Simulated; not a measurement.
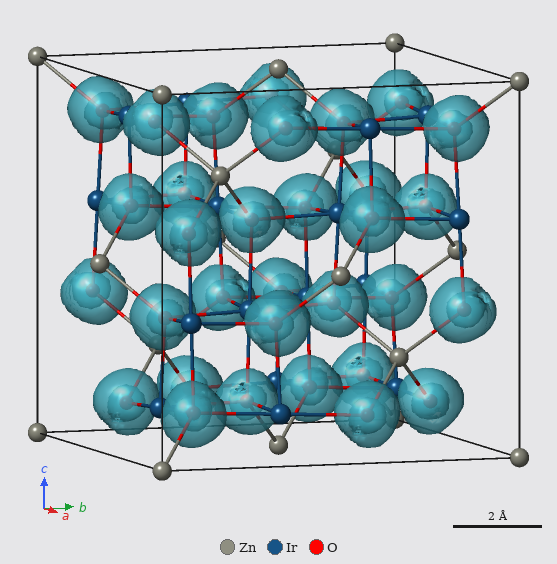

The picture shows: ZnIr$_{2}$O$_{4}$. Isosurface of the ELF at 0.75 (cyan), seen slightly off an axis. Core shells and regions of very low density are left out. Sticks mark near contacts.

Space group Fd-3m; a structure from a database of computed crystals, not necessarily the ambient phase; computed without spin polarisation.

The calculation used an electronic-structure code, DFT r2SCAN, scalar-relativistic, plane waves, PAW.

In a PAW calculation such maps are meaningful between the atoms, not at the nuclei.

Q: Describe the localisation domains.

A: The ELF exceeds this value in 32 regions wrapped around O (the valence shell of each), counted in one cell of 56 atoms. Regions shared between cells count once. Profiles from the grid: Zn–O (2.02 Å): the ELF peaks at about 0.85 in the valence shell of O, 0.6 Å from its nucleus, and is about 0.25 at the midpoint: no localised pair shows between them. Ir–O (2.07 Å): the ELF peaks at about 0.85 in the valence shell of O, 0.6 Å from its nucleus, and is about 0.15 at the midpoint: no localised pair shows between them.

Timing: the r2SCAN cell relaxation behind this (14 atoms in its input) took 81 s (wall time) on 4 threads of Arm Neoverse V1, with a peak memory of 1.3 GiB. The command was `dft run input.yaml --threads 4 --pin off --max-ram 10240MiB --backend cpu --events-out ev --progress --plain --runs-dir out`. The host was shared with other jobs. The program was a development build.
